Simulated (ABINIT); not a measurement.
## CsI: G0W0 calculation (part 3 of 3)

The same run, continued: CsI (Fm-3m, 2 atoms in the cell); Kohn-Sham DFT of a periodic cell, LDA, HGH LDA, G0W0, no spin polarisation (ABINIT 10.8.3); cutoff 380.96 eV, 4×4×4 k-mesh, fixed occupations. The structure derives from a Materials Project entry. Some settings of this run were made unusual or wrong on purpose.

Geometry of the input (Å; fractional positions):
```
0.0000  3.9051  3.9051
3.9051  0.0000  3.9051
3.9051  3.9051  0.0000
Cs 0.0000  0.0000  0.0000
I  0.5000  0.5000  0.5000
```

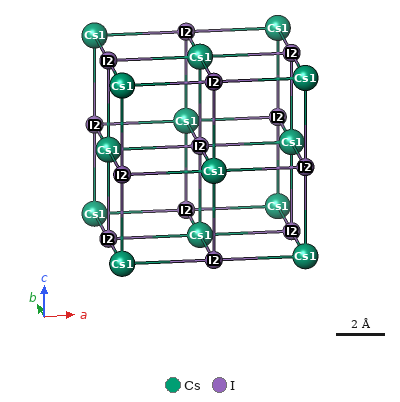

**Figure 1.** The structure (ball-and-stick view of the cell 4 times as large as that of the calculation, set on its symmetry axes, seen at an oblique angle; atoms are numbered from 1 in the order of the input).

Output, continued
```
 cartesian coordinates (angstrom) at end:
    1      0.00000000000000     0.00000000000000     0.00000000000000
    2      3.90508124941643     3.90508124941644     3.90508124941643
 length scales= 10.436237152600 10.436237152600 10.436237152600 bohr
              =  5.522618864989  5.522618864989  5.522618864989 angstroms
 Eigenvalues (hartree) for nkpt=   8  k points:
 kpt#   1, nband=229, wtk=  0.01563, kpt=  0.0000  0.0000  0.0000 (reduced coord)
  -0.52375   -0.14479   -0.14479   -0.14479   -0.01630    0.05661    0.05661    0.05661
   0.06755    0.06755    0.18946    0.31333    0.31333    0.31333    0.34390    0.34390
   0.34390    0.43490    0.44109    0.44109    0.44109    0.45648    0.45648    0.54152
   0.54152    0.54575    0.54575    0.54575    0.60731    0.65277    0.65277    0.65277
   0.75588    0.75588    0.75588    0.79486    0.79486    0.79486    0.80139    0.81969
   0.81969    0.81969    0.83518    0.83518    0.83518    0.85149    0.85149    0.85149
   0.89267    0.89985    0.89985    0.89985    0.90116    0.90116    0.93011    0.94061
   0.94061    0.94061    0.97343    1.11395    1.11395    1.22901    1.22901    1.22901
   1.28731    1.39084    1.39084    1.39084    1.39631    1.39631    1.39631    1.43928
   1.43928    1.43928    1.43992    1.43992    1.49709    1.52203    1.52203    1.52203
   1.56145    1.56145    1.56455    1.56455    1.56455    1.56862    1.56862    1.56862
   1.56951    1.58689    1.58689    1.58689    1.59495    1.59495    1.60479    1.60479
   1.60479    1.61501    1.61501    1.61501    1.61658    1.61658    1.61658    1.63658
   1.63658    1.63658    1.64803    1.64803    1.65845    1.65845    1.65845    1.66654
   1.71233    1.89806    1.92189    1.92189    1.92189    1.95365    1.95365    1.95365
   1.99226    1.99226    1.99226    1.99232    1.99232    1.99232    1.99606    1.99606
   1.99607    1.99607    1.99607    2.00395    2.00395    2.01141    2.01141    2.01141
   2.03620    2.06861    2.06861    2.12683    2.12683    2.12683    2.20316    2.24075
   2.24075    2.24075    2.24799    2.25217    2.25217    2.25217    2.25332    2.25332
   2.25332    2.26482    2.26482    2.26482    2.26495    2.26495    2.26495    2.27091
   2.27091    2.27091    2.34048    2.34048    2.34119    2.34119    2.34119    2.34233
   2.34274    2.60970    2.60970    2.60970    2.62955    2.62955    2.65619    2.65619
   2.65619    2.70633    2.70633    2.70633    2.76383    2.88214    2.88214    2.88214
   2.88375    2.88375    2.88375    2.89484    2.89764    2.89764    2.89764    2.89779
   2.89779    2.89779    2.89926    2.89926    2.92506    2.92506    2.93960    2.93960
   2.93960    2.94058    2.94058    2.94058    2.95790    2.95945    2.95945    2.95945
   2.98025    2.98025    2.98754    2.99058    2.99058    2.99058    3.00420    3.00420
   3.00420    3.02666    3.02670    3.03069    3.03332    3.03338    3.03394    3.03443
   3.03444    3.03520    3.04240    3.04312    3.04384
 prteigrs : prtvol=0 or 1, do not print more k-points.

================================================================================
== DATASET  3 ==================================================================

--- !DatasetInfo
iteration_state: {dtset: 3, }
dimensions: {natom: 2, nkpt: 8, mband: 209, nsppol: 1, nspinor: 1, nspden: 1, mpw: 2044, }
cutoff_energies: {ecut:  14.0, pawecutdg:  -1.0, }
electrons: {nelect:   8.00000000E+00, charge:   0.00000000E+00, occopt:   1.00000000E+00, tsmear:   1.00000000E-02, }
meta: {optdriver: 3, gwcalctyp: 0, }
...

 mkfilename : getwfk/=0, take file _WFK from output of DATASET   2.

 Exchange-correlation functional for the present dataset will be:
  LDA: Perdew-Wang 92 LSD fit to Ceperley-Alder data - ixc=7
  J.P.Perdew and Y.Wang, PRB 45, 13244 (1992)

 SCREENING: Calculation of the susceptibility and dielectric matrices

 Based on a program developped by R.W. Godby, V. Olevano, G. Onida, and L. Reining.
 Incorporated in ABINIT by V. Olevano, G.-M. Rignanese, and M. Torrent.

 Real(R)+Recip(G) space primitive vectors, cartesian coordinates (Bohr,Bohr^-1):
 R(1)=  0.0000000  7.3795341  7.3795341  G(1)= -0.0677550  0.0677550  0.0677550
 R(2)=  7.3795341  0.0000000  7.3795341  G(2)=  0.0677550 -0.0677550  0.0677550
 R(3)=  7.3795341  7.3795341  0.0000000  G(3)=  0.0677550  0.0677550 -0.0677550
 Unit cell volume ucvol=  8.0374229E+02 bohr^3
 Angles (23,13,12)=  6.00000000E+01  6.00000000E+01  6.00000000E+01 degrees
--------------------------------------------------------------------------------

 ==== K-mesh for the wavefunctions ====
 Number of points in the irreducible wedge :     8
 Reduced coordinates and weights :

     1)     0.00000000E+00  0.00000000E+00  0.00000000E+00       0.01563
     2)     2.50000000E-01  0.00000000E+00  0.00000000E+00       0.12500
     3)     5.00000000E-01  0.00000000E+00  0.00000000E+00       0.06250
     4)     2.50000000E-01  2.50000000E-01  0.00000000E+00       0.09375
     5)     5.00000000E-01  2.50000000E-01  0.00000000E+00       0.37500
     6)    -2.50000000E-01  2.50000000E-01  0.00000000E+00       0.18750
     7)     5.00000000E-01  5.00000000E-01  0.00000000E+00       0.04688
     8)    -2.50000000E-01  5.00000000E-01  2.50000000E-01       0.09375

 Together with 48 symmetry operations and time-reversal symmetry
 yields    64 points in the full Brillouin Zone.

 ==== Q-mesh for the screening function ====
 Number of points in the irreducible wedge :     8
 Reduced coordinates and weights :

     1)     0.00000000E+00  0.00000000E+00  0.00000000E+00       0.01563
     2)     2.50000000E-01  0.00000000E+00  0.00000000E+00       0.12500
     3)     5.00000000E-01  0.00000000E+00  0.00000000E+00       0.06250
     4)     2.50000000E-01  2.50000000E-01  0.00000000E+00       0.09375
     5)     5.00000000E-01  2.50000000E-01  0.00000000E+00       0.37500
     6)    -2.50000000E-01  2.50000000E-01  0.00000000E+00       0.18750
     7)     5.00000000E-01  5.00000000E-01  0.00000000E+00       0.04688
     8)    -2.50000000E-01  5.00000000E-01  2.50000000E-01       0.09375

 Together with 48 symmetry operations and time-reversal symmetry
 yields    64 points in the full Brillouin Zone.

 setmesh: FFT mesh size selected  =    30x   30x   30
          total number of points  =        27000

 vcoul_init : cutoff-mode = AUXILIARY_FUNCTION
 q-points for optical limit:   1
     1)      0.000010    0.000020    0.000030

 Number of electrons calculated from density =    8.0000; Expected =    8.0000
 average of density, n =  0.009953
 r_s =    2.8839
 omega_plasma =    9.6237 [eV]

 calculating chi0 at frequencies [eV] :
  1    0.000000E+00    0.000000E+00
  2    0.000000E+00    9.623702E+00

--------------------------------------------------------------------------------
  q-point number  1        q = ( 0.000000, 0.000000, 0.000000) [r.l.u.]
--------------------------------------------------------------------------------
 For q-point:  0.000010 0.000020 0.000030
  dielectric constant =   2.2030
  dielectric constant without local fields =   2.7545

  Average fulfillment of the sum rule on Im[epsilon] for q-point    1 :    102.93  [%]
--------------------------------------------------------------------------------
  q-point number  2        q = ( 0.250000, 0.000000, 0.000000) [r.l.u.]
--------------------------------------------------------------------------------
  Average fulfillment of the sum rule on Im[epsilon] for q-point    2 :    110.18  [%]

--------------------------------------------------------------------------------
  q-point number  3        q = ( 0.500000, 0.000000, 0.000000) [r.l.u.]
--------------------------------------------------------------------------------
  Average fulfillment of the sum rule on Im[epsilon] for q-point    3 :    107.14  [%]

--------------------------------------------------------------------------------
  q-point number  4        q = ( 0.250000, 0.250000, 0.000000) [r.l.u.]
--------------------------------------------------------------------------------
  Average fulfillment of the sum rule on Im[epsilon] for q-point    4 :    109.29  [%]

--------------------------------------------------------------------------------
  q-point number  5        q = ( 0.500000, 0.250000, 0.000000) [r.l.u.]
--------------------------------------------------------------------------------
  Average fulfillment of the sum rule on Im[epsilon] for q-point    5 :    106.93  [%]

--------------------------------------------------------------------------------
  q-point number  6        q = (-0.250000, 0.250000, 0.000000) [r.l.u.]
--------------------------------------------------------------------------------
  Average fulfillment of the sum rule on Im[epsilon] for q-point    6 :    107.52  [%]

--------------------------------------------------------------------------------
  q-point number  7        q = ( 0.500000, 0.500000, 0.000000) [r.l.u.]
--------------------------------------------------------------------------------
  Average fulfillment of the sum rule on Im[epsilon] for q-point    7 :    106.50  [%]

--------------------------------------------------------------------------------
  q-point number  8        q = (-0.250000, 0.500000, 0.250000) [r.l.u.]
--------------------------------------------------------------------------------
  Average fulfillment of the sum rule on Im[epsilon] for q-point    8 :    106.53  [%]

================================================================================
== DATASET  4 ==================================================================

--- !DatasetInfo
iteration_state: {dtset: 4, }
dimensions: {natom: 2, nkpt: 8, mband: 209, nsppol: 1, nspinor: 1, nspden: 1, mpw: 2044, }
cutoff_energies: {ecut:  14.0, pawecutdg:  -1.0, }
electrons: {nelect:   8.00000000E+00, charge:   0.00000000E+00, occopt:   1.00000000E+00, tsmear:   1.00000000E-02, }
meta: {optdriver: 4, gwcalctyp: 0, }
...

 mkfilename : getwfk/=0, take file _WFK from output of DATASET   2.

 mkfilename : getden/=0, take file _DEN from output of DATASET   1.

 mkfilename : getscr/=0, take file _SCR from output of DATASET   3.

 Exchange-correlation functional for the present dataset will be:
  LDA: Perdew-Wang 92 LSD fit to Ceperley-Alder data - ixc=7
  J.P.Perdew and Y.Wang, PRB 45, 13244 (1992)

 SIGMA: Calculation of the GW corrections

 Based on a program developped by R.W. Godby, V. Olevano, G. Onida, and L. Reining.
 Incorporated in ABINIT by V. Olevano, G.-M. Rignanese, and M. Torrent.

 Real(R)+Recip(G) space primitive vectors, cartesian coordinates (Bohr,Bohr^-1):
 R(1)=  0.0000000  7.3795341  7.3795341  G(1)= -0.0677550  0.0677550  0.0677550
 R(2)=  7.3795341  0.0000000  7.3795341  G(2)=  0.0677550 -0.0677550  0.0677550
 R(3)=  7.3795341  7.3795341  0.0000000  G(3)=  0.0677550  0.0677550 -0.0677550
 Unit cell volume ucvol=  8.0374229E+02 bohr^3
 Angles (23,13,12)=  6.00000000E+01  6.00000000E+01  6.00000000E+01 degrees
--------------------------------------------------------------------------------

 ==== K-mesh for the wavefunctions ====
 Number of points in the irreducible wedge :     8
 Reduced coordinates and weights :

     1)     0.00000000E+00  0.00000000E+00  0.00000000E+00       0.01563
     2)     2.50000000E-01  0.00000000E+00  0.00000000E+00       0.12500
     3)     5.00000000E-01  0.00000000E+00  0.00000000E+00       0.06250
     4)     2.50000000E-01  2.50000000E-01  0.00000000E+00       0.09375
     5)     5.00000000E-01  2.50000000E-01  0.00000000E+00       0.37500
     6)    -2.50000000E-01  2.50000000E-01  0.00000000E+00       0.18750
     7)     5.00000000E-01  5.00000000E-01  0.00000000E+00       0.04688
     8)    -2.50000000E-01  5.00000000E-01  2.50000000E-01       0.09375

 Together with 48 symmetry operations and time-reversal symmetry
 yields    64 points in the full Brillouin Zone.

 ==== Q-mesh for screening function ====
 Number of points in the irreducible wedge :     8
 Reduced coordinates and weights :

     1)     0.00000000E+00  0.00000000E+00  0.00000000E+00       0.01563
     2)     2.50000000E-01  0.00000000E+00  0.00000000E+00       0.12500
     3)     5.00000000E-01  0.00000000E+00  0.00000000E+00       0.06250
     4)     2.50000000E-01  2.50000000E-01  0.00000000E+00       0.09375
     5)     5.00000000E-01  2.50000000E-01  0.00000000E+00       0.37500
     6)    -2.50000000E-01  2.50000000E-01  0.00000000E+00       0.18750
     7)     5.00000000E-01  5.00000000E-01  0.00000000E+00       0.04688
     8)    -2.50000000E-01  5.00000000E-01  2.50000000E-01       0.09375

 Together with 48 symmetry operations and time-reversal symmetry
 yields    64 points in the full Brillouin Zone.

 vcoul_init : cutoff-mode = AUXILIARY_FUNCTION
 q-points for optical limit:   1
     1)      0.000010    0.000020    0.000030
 setmesh: FFT mesh size selected  =    24x   24x   24
          total number of points  =        13824

 Number of electrons calculated from density =    8.0000; Expected =    8.0000
 average of density, n =  0.009953
 r_s =    2.8839
 omega_plasma =    9.6237 [eV]

 === KS Band Gaps ===
  >>>> For spin  1
   Minimum direct gap =   3.4962 [eV], located at k-point      :   0.0000  0.0000  0.0000
   Fundamental gap    =   3.4962 [eV], Top of valence bands at :   0.0000  0.0000  0.0000
                                       Bottom of conduction at :   0.0000  0.0000  0.0000
 SIGMA fundamental parameters:
 PLASMON POLE MODEL  2
 number of plane-waves for SigmaX                   51
 number of plane-waves for SigmaC and W             51
 number of plane-waves for wavefunctions          1989
 number of bands                                   209
 number of independent spin polarizations            1
 number of spinorial components                      1
 number of k-points in IBZ                           8
 number of q-points in IBZ                           8
 number of symmetry operations                      48
 number of k-points in BZ                           64
 number of q-points in BZ                           64
 number of frequencies for dSigma/dE                 9
 frequency step for dSigma/dE [eV]                0.25
 number of omega for Sigma on real axis              0
 max omega for Sigma on real axis  [eV]           0.00
 zcut for avoiding poles [eV]                     0.10

 EPSILON^-1 parameters (SCR file):
 dimension of the eps^-1 matrix on file            537
 dimension of the eps^-1 matrix used                51
 number of plane-waves for wavefunctions          1989
 number of bands                                   209
 number of q-points in IBZ                           8
 number of frequencies                               2
 number of real frequencies                          1
 number of imag frequencies                          1

 matrix elements of self-energy operator (all in [eV])

 Perturbative Calculation

--- !SelfEnergy_ee
iteration_state: {dtset: 4, }
kpoint     : [   0.000,    0.000,    0.000, ]
spin       : 1
KS_gap     :    3.496
QP_gap     :    5.143
Delta_QP_KS:    1.647
data: !SigmaeeData |
     Band     E0 <VxcDFT>   SigX SigC(E0)      Z dSigC/dE  Sig(E)    E-E0       E
        2  -3.940 -10.766 -12.911   1.344   0.831  -0.203 -11.432  -0.666  -4.606
        3  -3.940 -10.766 -12.911   1.344   0.831  -0.203 -11.432  -0.666  -4.606
        4  -3.940 -10.766 -12.911   1.344   0.831  -0.203 -11.432  -0.666  -4.606
        5  -0.444  -4.919  -1.508  -2.279   0.867  -0.154  -3.939   0.980   0.537
...

== END DATASET(S) ==============================================================
================================================================================

 -outvars: echo values of variables after computation  --------
            acell      1.0436237153E+01  1.0436237153E+01  1.0436237153E+01 Bohr
           etotal1    -1.1833140300E+01
           etotal3     0.0000000000E+00
           etotal4     0.0000000000E+00
            fcart1    -0.0000000000E+00 -0.0000000000E+00 -0.0000000000E+00
                      -0.0000000000E+00 -0.0000000000E+00 -0.0000000000E+00
            fcart3     0.0000000000E+00  0.0000000000E+00  0.0000000000E+00
                       0.0000000000E+00  0.0000000000E+00  0.0000000000E+00
            fcart4     0.0000000000E+00  0.0000000000E+00  0.0000000000E+00
                       0.0000000000E+00  0.0000000000E+00  0.0000000000E+00
            rprim      0.0000000000E+00  7.0710678120E-01  7.0710678120E-01
                       7.0710678120E-01  0.0000000000E+00  7.0710678120E-01
                       7.0710678120E-01  7.0710678120E-01  0.0000000000E+00
           strten1     7.9821132931E-05  7.9821132931E-05  7.9821132931E-05
                       0.0000000000E+00  0.0000000000E+00  0.0000000000E+00
           strten3     0.0000000000E+00  0.0000000000E+00  0.0000000000E+00
                       0.0000000000E+00  0.0000000000E+00  0.0000000000E+00
           strten4     0.0000000000E+00  0.0000000000E+00  0.0000000000E+00
                       0.0000000000E+00  0.0000000000E+00  0.0000000000E+00
           xangst      0.0000000000E+00  0.0000000000E+00  0.0000000000E+00
                       3.9050812494E+00  3.9050812494E+00  3.9050812494E+00
             xred      0.0000000000E+00  0.0000000000E+00  0.0000000000E+00
                       5.0000000000E-01  5.0000000000E-01  5.0000000000E-01
 Calculation completed.
```

What the run reported

- outcome: converged
- space group (tolerance 0.01 Å): Fm-3m (225)
- electrons treated: 8
- quasiparticle gap: 5.14 eV
- gap on the k-point mesh: 3.50 eV
- hardware: 1 thread of Arm Neoverse V1, 24 GiB of memory available, shared host
- wall time: 5.7 min
- peak memory: 0.83 GiB

What went wrong

Some settings of this run were drawn to be unusual or wrong (ecutsigx4 set to 1.0 (from 14.0); ecutsigx3 set to 1.0). It converged; results that depend on the unusual settings are not reference values.
